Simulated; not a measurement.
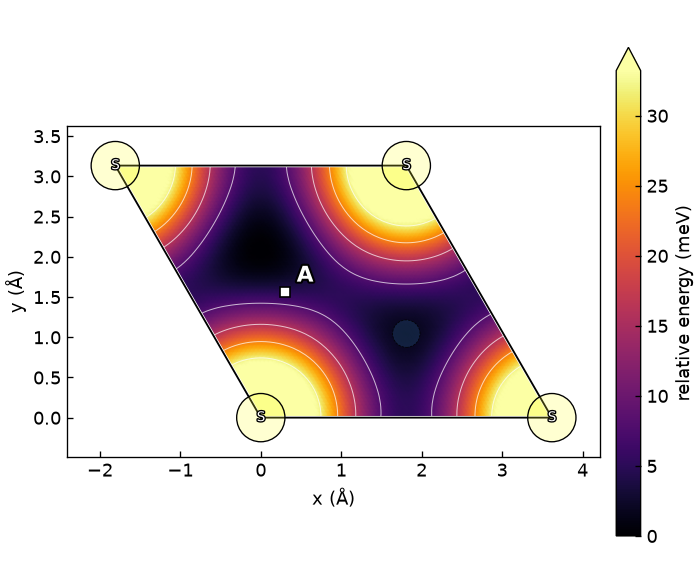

CO on a two-dimensional sheet of HfS₂ (12 atoms of substrate and one adsorbate in a 2 × 2 cell). 
- CO (O end down) is moved over the surface cell at a fixed height above a rigid substrate; the origin of the map has the adsorbate above S9; the height is held at 3.10 Å.
- Places are given modulo a cell vector. The map is drawn in real space over the plane of the surface.
- Grid: 6 × 6 points; 10 points were computed and 26 follow by symmetry.
- Places are given in fractions of the 1 × 1 surface cell.
- All energies are given in meV relative to the lowest grid point.
- At a fixed height the lowest place need not be the adsorption site.
- Computed with DFT PBE+D3(BJ), scalar-relativistic, plane waves, PAW. Settings: cutoff 420 eV, k-mesh 6×6×1, gaussian smearing 0.05 eV, no spin polarisation.

The picture shows a smooth colour map with a few white contour lines, labelled circles for the atoms of the top layer and small ones for the second layer, the outline of one cell of the plane, one colour for all values above the top of the scale, the point A. Between grid points the surface is interpolated.

Question: Which way does the force act at A, and how strong is it?

Answer: A, at (2/6, 3/6) of the cell vectors, is not a stationary point. The computed force is 0.017 eV/Å in the plane, pointing up in the picture (components 0.000 and 0.017 eV/Å).

PAW datasets: the set soft_1.

The run behind this (14 atoms in its input) needed 32 min of wall time on one thread of Arm Neoverse V1. Launch command: `dft run input.yaml --threads 1 --pin off --max-ram 3072MiB --backend cpu --events-out ev --progress --plain --runs-dir out`. The host was shared with other jobs. The program was a development build.
